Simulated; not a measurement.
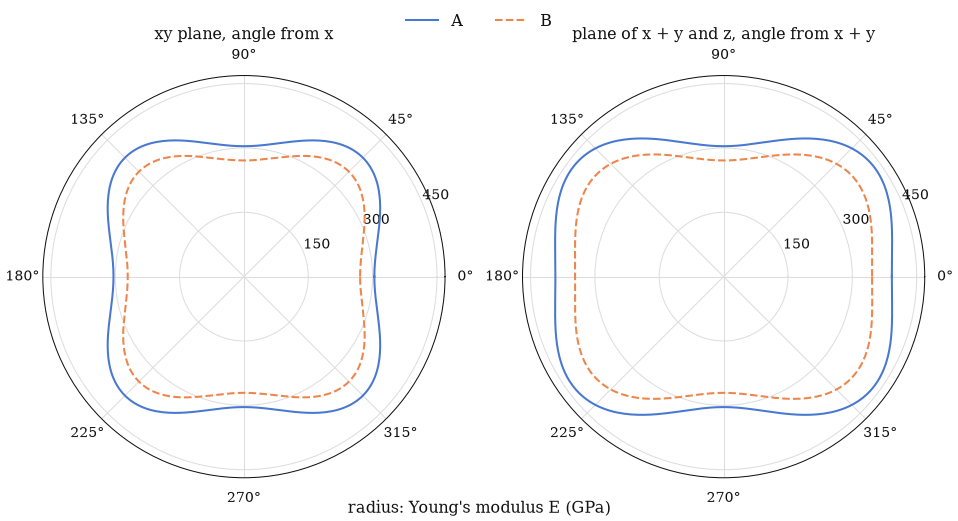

The figure compares two calculations of the directional Young's modulus. The first is for AlRu, space group Pm-3m (No. 221).

Cell as given: a = 2.890 Å, b = 2.890 Å, c = 2.890 Å, α = 90.00°, β = 90.00°, γ = 90.00°; 2 atoms.

Calculation: elastic stress-strain coefficients at zero temperature from small strains of the given cell, Voigt order xx yy zz yz xz xy, Cartesian axes of the cell vectors; plane waves with PAW datasets, Γ-centred k mesh. Level: LDA, no spin polarisation.

| setting | value |
| --- | --- |
| wave cutoff | 420 eV |
| k mesh | 14×14×14 |
| occupations | Fermi–Dirac |
| smearing width | 0.15 eV |
| ions | relaxed |
| strain amplitude | 0.005 |

In the second, the cell is expanded by 4.0 % in volume, to 12.55 Å³/atom.

**Which of A and B is the second calculation, and what did the change do?**

B. The bulk modulus falls from 305.6 to 260.0 GPa (−15 %), the shear modulus falls from 145.7 to 129.6 GPa (−11 %), the least Young's modulus over all directions falls from 304.1 to 270.8 GPa (−11 %) and the largest falls from 434.1 to 381.4 GPa (−12 %). The shift of the bulk modulus amounts to a pressure derivative K′ = −d ln K/d ln V of 4.15.

For both, limits of the calculation: metal sensitive to the k mesh.

Of two timed runs behind this (LDA elastic-constant; inputs of 2 atoms), the shorter took 2.6 min of wall time and the longer 2.9 min, on one thread of Intel Xeon at 2.5 GHz (Skylake/Cascade Lake). Launch command: `dft run input.yaml --threads 1 --pin off --max-ram 3072MiB --backend cpu --events-out ev --progress --plain --runs-dir out`. The hosts were shared with other jobs. The program was a development build.
